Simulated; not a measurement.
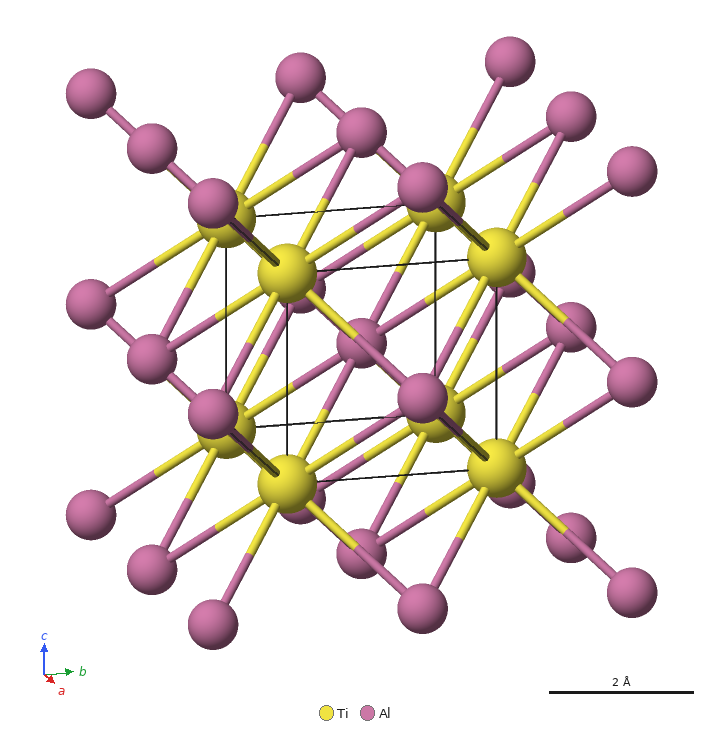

Drawn in the ball-and-stick manner and seen slightly off an axis. Thin lines show the simulation cell, with boundary atoms drawn in all their periodic places. Outside the box, the atoms bonded to those within are drawn.

The input file of the run:
```yaml
crystal:
  lattice:
    - [3.05190144, 0.0, 0.0]
    - [0.0, 3.05190144, 0.0]
    - [0.0, 0.0, 3.05190144]
  atoms:
    - { symbol: Ti, position: [0.0, 0.0, 0.0] }
    - { symbol: Al, position: [0.5, 0.5, 0.5] }
basis:
  ecutwfc: 420
kpoints:
  mp_grid: { grid: [16, 16, 16] }
hamiltonian:
  xc: lda
scf:
  occupations: { method: gaussian, width: 0.15 }
output:
  forces: true
  stress: true
  eigenvalues: true
```
Run as:
```sh
dft run input.yaml --threads 1 --pin off --max-ram 2560MiB --backend cpu --events-out ev --progress --plain --runs-dir out
```

Computational set-up: DFT LDA, scalar-relativistic, plane waves, PAW, wavefunction cutoff 420 eV, Brillouin-zone sampling on a 16×16×16 mesh, Gaussian smearing of 0.15 eV, no spin polarisation.

**What is the electronic character?**

No gap: in this calculation bands cross the Fermi level.

**Under what pressure is the structure?**

The computed pressure is 10.2 GPa (compressed: it would expand).

The cell started as a structure listed in the Materials Project. The cell was then strained or its atoms displaced on purpose. It was run through an electronic-structure code as a DFT input.

At this level of theory the cell isn't at rest (compressed, at 10 GPa), so its distances can differ from those at equilibrium, the more so the softer the solid.

The LDA single point behind this (2 atoms in its input) took 3.5 s of wall time on one thread of Intel Xeon Platinum 8259CL (Skylake/Cascade Lake), with a peak memory of 0.36 GiB. The host was shared, so the time is rough. The program was a development build.
